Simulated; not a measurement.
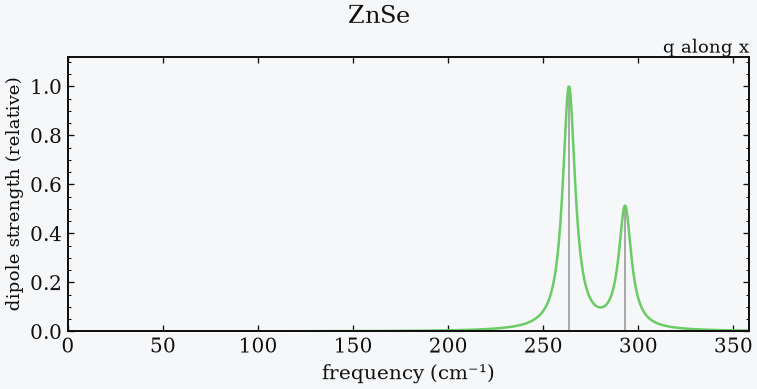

Plotted: polar optical modes, transverse and longitudinal, approaching the zone centre along x for ZnSe, space group F-43m (No. 216). Lines are broadened by Lorentzians of 8 cm⁻¹ full width; the spectrum is scaled to its strongest line.

Structure:
```xyz
2
Lattice="0.0000 2.6946 2.6946 2.6946 0.0000 2.6946 2.6946 2.6946 0.0000" Properties=species:S:1:pos:R:3 pbc="T T T"
Zn    0.0000    0.0000    0.0000
Se    4.0420    4.0420    4.0420
```

How it was computed, with an electronic-structure code: optical phonons of an insulator on the approach to the zone centre along x, y and z with the field of polar modes, imaginary frequencies are negative; plane waves with PAW datasets. Level: PBE, no spin polarisation.

- wave cutoff: 420 eV
- k mesh: 10×10×10
- occupations: fixed
- pressure: 16 GPa

Which of the stronger lines are transverse and which longitudinal?

Answer. The transverse (TO, twofold) lines lie at 263.5 and the longitudinal (LO) ones at 293.0 cm⁻¹, the same along x, y and z by the cubic symmetry.

Limits of the calculation: response not fully shown to be converged on the k mesh.

The computed values:

```tsv
at	frequency (cm⁻¹)	degeneracy	dipole strength ((D/Å)²/amu)
x	263.5	2	4.24
x	293.0	1	2.12
```
